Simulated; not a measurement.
Input of the run:

```
crystal:
  lattice:
    - [11.0103044784, 0.0, 0.0]
    - [0.0, 3.8043314846, 0.0]
    - [0.0, 0.0, 4.5363774144]
  atoms:
    - { symbol: Ge, position: [0.1254375754, 0.75, 0.88603107] }
    - { symbol: Ge, position: [0.6254375754, 0.75, 0.61396893] }
    - { symbol: Ge, position: [0.3745624246, 0.25, 0.38603107] }
    - { symbol: Ge, position: [0.8745624246, 0.25, 0.11396893] }
    - { symbol: Se, position: [0.8516134824, 0.75, 0.4877997361] }
    - { symbol: Se, position: [0.3516134824, 0.75, 0.0122002639] }
    - { symbol: Se, position: [0.6483865176, 0.25, 0.9877997361] }
    - { symbol: Se, position: [0.1483865176, 0.25, 0.5122002639] }
kpoints:
  mp_grid: { grid: [2, 6, 6] }
  band_path:
    path:
      - [0.0, 0.0, 0.0]
      - [0.5, 0.0, 0.0]
      - [0.5, 0.5, 0.0]
      - [0.0, 0.5, 0.0]
      - [0.0, 0.0, 0.5]
      - [0.5, 0.0, 0.5]
      - [0.5, 0.5, 0.5]
      - [0.0, 0.5, 0.5]
    npoints: 1
hamiltonian:
  xc: r2scan
scf:
  occupations: { method: fixed }
  n_extra_bands: 6
output:
  forces: true
  stress: true
  eigenvalues: true
```

Run as:
```bash
dft run input.yaml --threads 2 --pin off --max-ram 29491MiB --backend cpu --events-out ev --progress --plain --runs-dir out
```

What will the density of states look like?

There is a gap; over the k points computed it is 1.04 eV (direct among those points). The upper group of valence states starts about 9.0 eV under the valence-band top, with a gap beneath it; it holds about 32 electrons a cell.

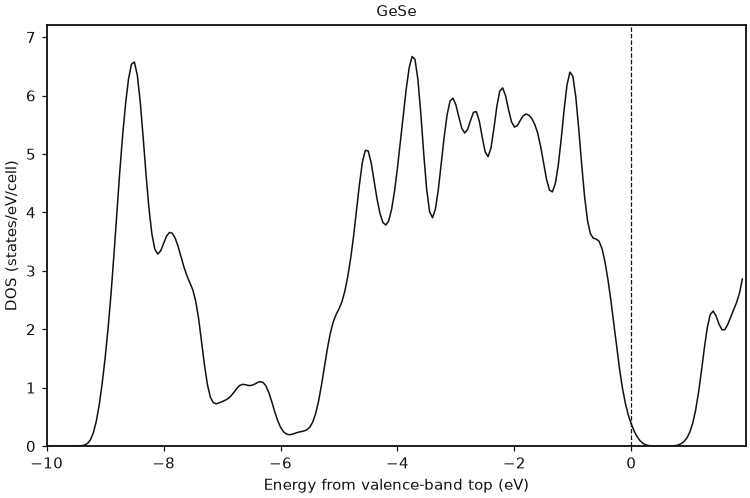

Density of states. Energies are counted from the top of the valence band. The curve is built from the levels of the k mesh with Gaussians 0.3 eV wide, which also blur the band edges.

The r2SCAN single point behind this (8 atoms in its input) took 23 s of wall time on 2 threads of AMD EPYC 7R13 (Zen 3), with a peak memory of 1.2 GiB. The host was shared, and the program was a development build.
